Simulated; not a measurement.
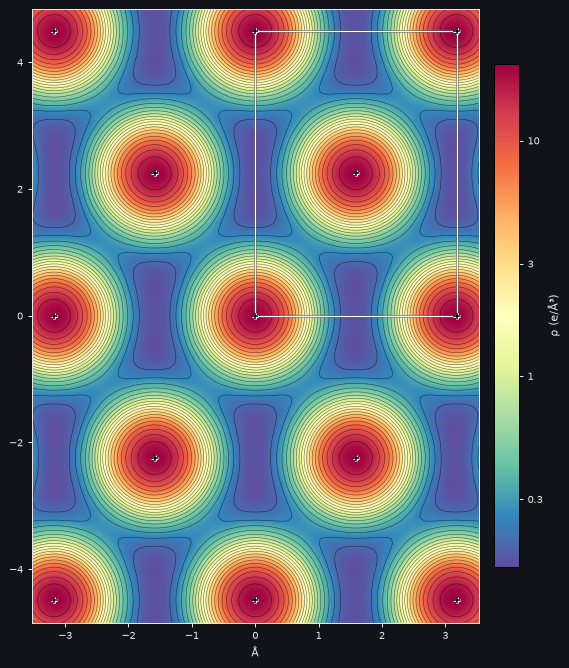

The valence electron density on a plane through atoms (crosses mark nuclei in the plane).

Computed with an electronic-structure code, DFT PBEsol, scalar-relativistic, plane waves, PAW.

Candidates:
A. Ag, a = 3.18 Å, b = 3.18 Å, c = 3.18 Å, α = 90.00°, β = 90.00°, γ = 90.00°. Space group Im-3m; a structure from a database of computed crystals, not necessarily the ambient phase; changed on purpose from its base cell (equal strain along all axes, cell held, atoms relaxed: -1.5 %); computed pressure about 6 GPa in this cell.
B. AlN, a = 3.57 Å, b = 3.57 Å, c = 3.61 Å, α = 90.00°, β = 90.00°, γ = 120.00°. Space group P6₃/mmc; a cell that goes back to a database of computed crystals (as listed there, or changed since), not necessarily the ambient phase; computed pressure about 10 GPa in this cell.
C. TaN (slab), a = 2.87 Å, b = 2.92 Å, c = 26.82 Å, α = 90.00°, β = 90.00°, γ = 90.00°. 

Which system is this?

Candidate A: Ag on the (101̄) plane of the conventional cell, which holds Ag. Ag–Ag (2.75 Å): the density is about 0.27 e/Å³ at the midpoint.

Wall-clock times: PBEsol single point (2 runs, 2 to 4 atoms), 2.7 to 6.4 s each; PBEsol relaxation (10 atoms), 9.7 min. They ran on one thread of Arm Neoverse V2. Each time covers all that its run computed. The hosts were shared, so the times are rough. The program was a development build.
